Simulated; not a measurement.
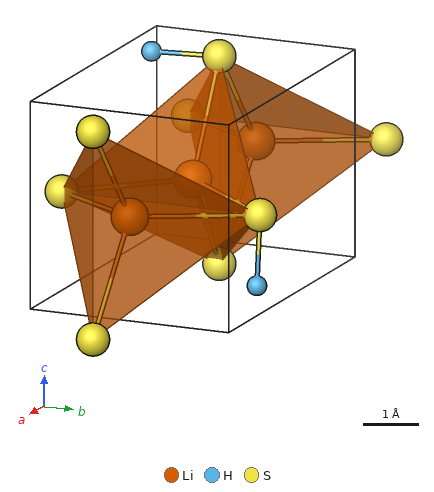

Figure 1. The input geometry (polyhedral view of the cell of the calculation, seen slightly off an axis; polyhedra are completed across the faces of the cell). An atom can appear more than once, as a periodic image.

Run report: LiHS, geometry relaxation (part 1 of 2)

LiHS (6 atoms in the cell), computed with DFT PBEsol, scalar-relativistic, plane waves, PAW, no spin polarisation.

The structure derives from an entry of the Crystallography Open Database. It belongs to a series of runs on one base structure; here: the database's cell, atoms relaxed.

### The input
```yaml
crystal:
  lattice:
    - [6.15687, 0.0, 0.0]
    - [0.0, 2.8092, 2.75739]
    - [0.0, -2.8092, 2.75739]
  atoms:
    - { symbol: Li, position: [0.5, 0.50166, 0.50166] }
    - { symbol: Li, position: [0.0, 0.50166, 0.50166] }
    - { symbol: H, position: [0.25, 0.13309, 0.98349] }
    - { symbol: H, position: [0.75, 0.98349, 0.13309] }
    - { symbol: S, position: [0.75, 0.99876, 0.47534] }
    - { symbol: S, position: [0.25, 0.47534, 0.99876] }
basis:
  ecutwfc: 420
kpoints:
  mp_grid: { grid: [4, 6, 6] }
hamiltonian:
  xc: pbesol
scf:
  occupations: { method: gaussian, width: 0.02 }
output:
  forces: true
  stress: true
  eigenvalues: true
  write_density: true
  write_potential: true
  elf: true
  volumetric_format: npy
relax:
  adjacent_minimum: "off"
  f_tol: 0.01
  max_steps: 40
```

Run on 1 thread of Intel Xeon (Granite Rapids), 16 GiB of memory available, shared host.

Run as:
```bash
dft run input.yaml --threads 1 --pin off --max-ram 2560MiB --backend cpu --events-out ev --progress --plain --runs-dir out
```

### The program's output
```
Warning: output.stress: scf.convergence.dr2_threshold = 1e-7 eV (the SCF's general default) is looser than the 6e-10 eV advised for a printed stress (1e-10 eV for each atom of the cell: 6). What an SCF threshold leaves in a stress goes as its square root, and in the free energy as the threshold itself, and one threshold admits the most on a small cell: of the crystals measured, under no hybrid functional and no lock of the moments, on runs that ended without the residual-converged pass, on stresses that held no estimate of that error, the worst erred by over 100 MPa in a component at 1e-7 eV an atom and by under 5 at 1e-10. Every solve of this run answers to scf.convergence.dr2_threshold, and the tensor of one is reported: a single SCF on the reported geometry and on this run's grids (its basis.xc_grid and basis.ecutrho_ratio typed), with scf.convergence.dr2_threshold at 6e-10 eV or tighter, prints it and tightens no other solve. Else set scf.convergence.dr2_threshold to 6e-10 eV or tighter. The threshold is an SCF's pass mark: one that does not reach it within its budget of iterations ends unconverged, or closes short of it on a stop that the run arms, and scf.convergence.dr2_threshold's page says what that costs each kind of run
Engine: dft, x86_64-unknown-linux-gnu
Pseudopotentials: kind: paw
Pseudopotential: Li, paw, valence charge 3, recommended cutoff 420 eV (normal), Li.paw
Pseudopotential: H, paw, valence charge 1, recommended cutoff 420 eV (normal), H.paw
Pseudopotential: S, paw, valence charge 6, recommended cutoff 420 eV (normal), S.paw
Functional definition: PBEsol
  exchange = pbesol_x
  correlation = pbesol_c
Crystal: 6 atoms, lattice volume = 95.383 Å³
Basis set: ecut = 420 eV, 1869 PW (Γ), exchange–correlation on 90×54×54 points (8 copies of the dense FFT grid, shifted against one another)
Bands: 16, of which v1, the nominal top of the filled ones, is band 10 counted from 1 (9 counted from 0)
Symmetry: 4 space group operations
Space group: Ama2 (ITA 40), of the structure as read, at distance tolerance 4.6e-5 Å
k-points: 39 of 144 (time reversal used)
Non-local potential: Li, projectors of the file, l = 0: 3, l = 1: 2, l = 2: 1
Non-local potential: H, projectors of the file, l = 0: 2, l = 1: 1
Non-local potential: S, projectors of the file, l = 0: 2, l = 1: 2, l = 2: 2
PAW form: soft (Blöchl's): semilocal exchange-correlation on the pseudo side does not see the compensation charge
PAW frozen core: S, regenerated for the run's functional, and the local potential with it (the file was generated under x = pbe(κ = 0.804, μ = 0.2195149727645171), c = pbe(β = 0.06672455060314922))
PAW one-centre angular grid: Li, 110 points (default); XC on 64 Gauss nodes
PAW one-centre angular grid: H, 110 points (default); XC on 64 Gauss nodes
PAW one-centre angular grid: S, 110 points (default); XC on 64 Gauss nodes
Initial density: superposition of atomic densities (neutral atoms: chi_scale 0, normalization atom), corrected by the library's trained network
Initial wavefunctions: pseudopotential atomic-orbital guess
Functional: x = pbesol(κ = 0.804, μ = 0.12345679012345678), c = pbesol(β = 0.046)
SCF iter   1: F=—  HF=-2211.693983 eV  |F-HF|=—  |Δ(HF+E_count)|=         —  Δρ=3.88e-3  dr2=1.37e-2  ethr=1.77e-3  ⟨swp⟩=6.1  Hψ=3811  notcnv=0
preconditioner: auto → none  [insulator: Δε(μ)=3.322 eV  Ē_g=11.001 eV  σ=0.020 eV  W_gap=1.00  n_scr=16 (ndim 8)  ℏωp=15.2 eV  f_vac=0.015  D(μ)=0.00/eV (n_scr^D=0)  ε∞_Penn≈2.9]
SCF iter   2: F=—  HF=-2211.689962 eV  |F-HF|=—  |Δ(HF+E_count)|=   4.02e-3  Δρ=1.45e-3  dr2=1.13e-3  ethr=6.85e-5  ⟨swp⟩=2.8  Hψ=1382  notcnv=0  defer=63
SCF iter   3: F=—  HF=-2211.689982 eV  |F-HF|=—  |Δ(HF+E_count)|=   2.01e-5  Δρ=3.55e-4  dr2=1.01e-4  ethr=5.63e-6  ⟨swp⟩=2.7  Hψ=995  notcnv=0  defer=63
iter 4 did not close the SCF: its close was put off for the readings that it lacked (scf_convergence_deferred on its scf_iter line)
SCF iter   4: F=-2211.690009 eV  HF=-2211.690006 eV  |F-HF|=3.27e-6  |Δ(HF+E_count)|=   2.37e-5  Δρ=6.68e-5  dr2=2.32e-6  ethr=5.06e-7  ⟨swp⟩=2.8  Hψ=969  notcnv=0  defer=63
iter 5 did not close the SCF: its close was put off for the readings that it lacked (scf_convergence_deferred on its scf_iter line)
SCF iter   5: F=-2211.690010 eV  HF=-2211.690009 eV  |F-HF|=1.25e-7  |Δ(HF+E_count)|=   3.31e-6  Δρ=1.58e-5  dr2=1.27e-7  ethr=1.16e-8  ⟨swp⟩=2.3  Hψ=884  notcnv=0  defer=63
SCF iter   6: F=-2211.690010 eV  HF=-2211.690010 eV  |F-HF|=3.62e-9  |Δ(HF+E_count)|=   1.50e-7  Δρ=2.52e-6  dr2=8.66e-9  ethr=6.34e-10  ⟨swp⟩=9.9  Hψ=4168  notcnv=0
SCF 1 converged in 6 iterations: F = -2211.690010 eV  dr2 = 8.66e-9
  greatest PAW one-centre occupation: 1.000 electrons in one spin orbital (limit 2), on the Li atom at site 1 (counted from 0), in its partial waves of l = 0
relax step   1: F+E_penalty+E_count = -2211.69000957 eV  Δ(F+E_penalty+E_count) = +0.000e0 eV  max|allowed force component| = 2.346e-1 eV/Å  Δτ_max = 0.0000 Å  (6 SCF iters, dr2 threshold 2.50e-6 eV, accepted)
Initial density: handed on by an earlier stage of this run
Initial wavefunctions: those handed on with the density
iter 1 solved again at ethr=8.97e-6 eV; its pass at ethr=3.10e-3 eV (dr2=1.79e-3 eV) is discarded
SCF iter   1: F=—  HF=-2211.694106 eV  |F-HF|=—  |Δ(HF+E_count)|=         —  Δρ=1.94e-3  dr2=1.73e-3  ethr=8.97e-6  ⟨swp⟩=2.2  Hψ=2584  notcnv=0  defer=63
preconditioner: auto → none  [insulator: Δε(μ)=3.272 eV  Ē_g=11.001 eV  σ=0.020 eV  W_gap=1.00  n_scr=16 (ndim 8)  ℏωp=15.2 eV  f_vac=0.012  D(μ)=0.00/eV (n_scr^D=0)  ε∞_Penn≈2.9]
SCF iter   2: F=—  HF=-2211.693844 eV  |F-HF|=—  |Δ(HF+E_count)|=   2.62e-4  Δρ=8.59e-4  dr2=2.67e-4  ethr=8.67e-6  ⟨swp⟩=2.6  Hψ=901  notcnv=0  defer=63
SCF iter   3: F=—  HF=-2211.693848 eV  |F-HF|=—  |Δ(HF+E_count)|=   3.78e-6  Δρ=1.82e-4  dr2=1.90e-5  ethr=1.34e-6  ⟨swp⟩=2.0  Hψ=873  notcnv=0  defer=63
SCF iter   4: F=-2211.693847 eV  HF=-2211.693847 eV  |F-HF|=2.37e-7  |Δ(HF+E_count)|=   4.03e-7  Δρ=2.97e-5  dr2=5.15e-7  ethr=1.72e-8  ⟨swp⟩=14.9  Hψ=5489  notcnv=0
SCF 2 converged in 4 iterations: F = -2211.693847 eV  dr2 = 5.15e-7
relax step   2: F+E_penalty+E_count = -2211.69384747 eV  Δ(F+E_penalty+E_count) = -3.838e-3 eV  max|allowed force component| = 9.876e-2 eV/Å  Δτ_max = 0.0267 Å  (4 SCF iters, dr2 threshold 3.44e-6 eV, accepted)
SCF iter   1: F=—  HF=-2211.694616 eV  |F-HF|=—  |Δ(HF+E_count)|=         —  Δρ=4.95e-4  dr2=1.80e-4  ethr=2.77e-6  ⟨swp⟩=3.0  Hψ=1836  notcnv=0  defer=63
preconditioner: auto → none  [insulator: Δε(μ)=3.251 eV  Ē_g=10.991 eV  σ=0.020 eV  W_gap=1.00  n_scr=16 (ndim 8)  ℏωp=15.2 eV  f_vac=0.011  D(μ)=0.00/eV (n_scr^D=0)  ε∞_Penn≈2.9]
SCF iter   2: F=—  HF=-2211.694593 eV  |F-HF|=—  |Δ(HF+E_count)|=   2.35e-5  Δρ=1.70e-4  dr2=1.09e-5  ethr=8.98e-7  ⟨swp⟩=2.8  Hψ=1287  notcnv=0  defer=63
SCF iter   3: F=—  HF=-2211.694593 eV  |F-HF|=—  |Δ(HF+E_count)|=   1.08e-7  Δρ=6.15e-5  dr2=1.30e-6  ethr=5.46e-8  ⟨swp⟩=1.2  Hψ=596  notcnv=0  defer=63
SCF iter   4: F=-2211.694593 eV  HF=-2211.694593 eV  |F-HF|=3.91e-9  |Δ(HF+E_count)|=   3.30e-7  Δρ=7.67e-6  dr2=2.92e-8  ethr=3.05e-9  ⟨swp⟩=13.1  Hψ=4440  notcnv=0
SCF 3 converged in 4 iterations: F = -2211.694593 eV  dr2 = 2.92e-8
relax step   3: F+E_penalty+E_count = -2211.69459304 eV  Δ(F+E_penalty+E_count) = -7.456e-4 eV  max|allowed force component| = 6.033e-3 eV/Å  Δτ_max = 0.0035 Å  (4 SCF iters, dr2 threshold 6.10e-7 eV, accepted)
iter 1 solved again at ethr=1.27e-10 eV; its pass at ethr=3.10e-3 eV (dr2=2.53e-8 eV) is discarded
SCF iter   1: F=—  HF=-2211.694562 eV  |F-HF|=—  |Δ(HF+E_count)|=         —  Δρ=7.27e-6  dr2=2.57e-8  ethr=1.27e-10  ⟨swp⟩=1.0  Hψ=2184  notcnv=0
preconditioner: auto → none  [insulator: Δε(μ)=3.250 eV  Ē_g=10.994 eV  σ=0.020 eV  W_gap=1.00  n_scr=16 (ndim 8)  ℏωp=15.2 eV  f_vac=0.011  D(μ)=0.00/eV (n_scr^D=0)  ε∞_Penn≈2.9]
SCF iter   2: F=-2211.694593 eV  HF=-2211.694593 eV  |F-HF|=2.56e-9  |Δ(HF+E_count)|=   3.09e-5  Δρ=3.92e-6  dr2=6.28e-9  ethr=1.27e-10  ⟨swp⟩=9.5  Hψ=3843  notcnv=0
SCF 4 converged in 2 iterations: F = -2211.694593 eV  dr2 = 6.28e-9
relax step   4: F+E_penalty+E_count = -2211.69459305 eV  Δ(F+E_penalty+E_count) = -3.554e-9 eV  max|allowed force component| = 6.051e-3 eV/Å  Δτ_max = 0.0000 Å  (2 SCF iters, accepted)
```

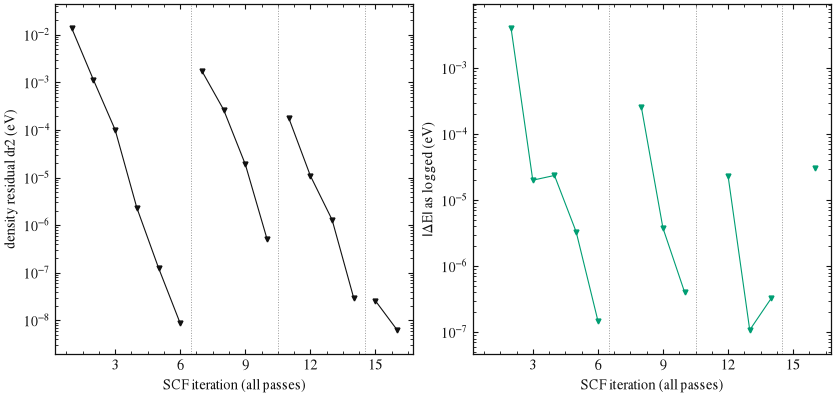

Figure 2. Convergence of the self-consistent field: density residual dr2 and size of the energy change against the SCF iteration. The dotted lines part the SCF passes of the relaxation: geometry steps, rejected trials and re-solves on a re-selected basis. The passes take 6, 4, 4 and 2 iterations.

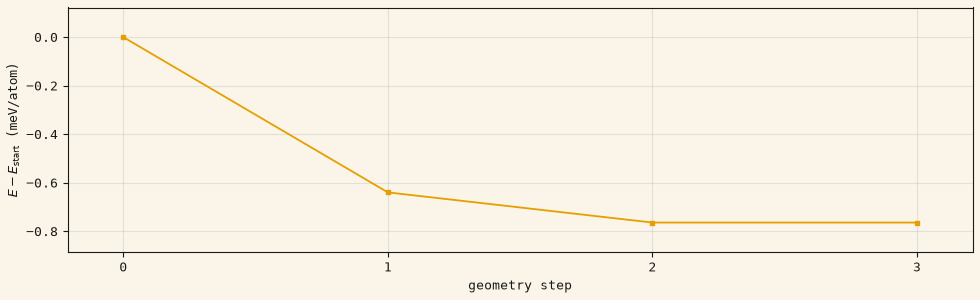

Figure 3. Progress of the relaxation, step by step (the first geometry is step 0 here and step 1 in the log).

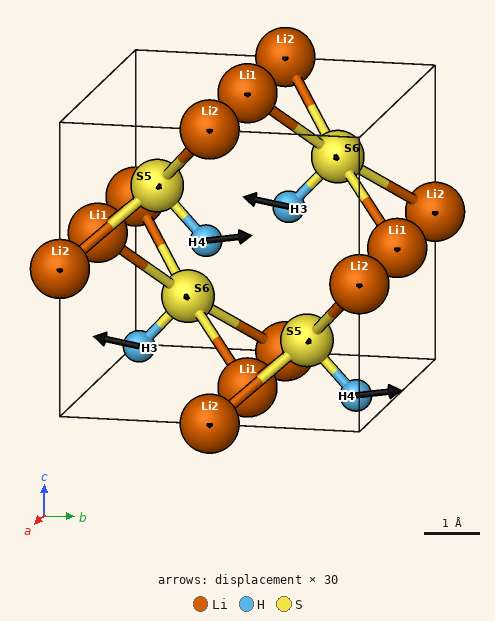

Figure 4. The starting structure with the displacements as black arrows, magnified 30 times (ball-and-stick view of the cell 2 times as large as that of the calculation, set on its symmetry axes, seen slightly off an axis). After 3 geometry steps the energy has fallen by 0.8 meV per atom. The largest force component goes from 0.23 to 0.0061 eV/Å. The largest moves, 0.029 Å, are those of H3 and H4. By element the largest moves are H 0.029 Å, S 0.003 Å, Li 0.003 Å. The lattice vectors keep their values. Among the contacts that change: H3–S6 1.347 → 1.361 Å. The space group stays Ama2 (No. 40). (Atoms are counted from 1 in the order of the input.)

The PBEsol relaxation behind this (6 atoms in its input) took 11 s (wall time) on one thread of Intel Xeon 6975P-C (Granite Rapids). The machine was shared, and the program was a development build.
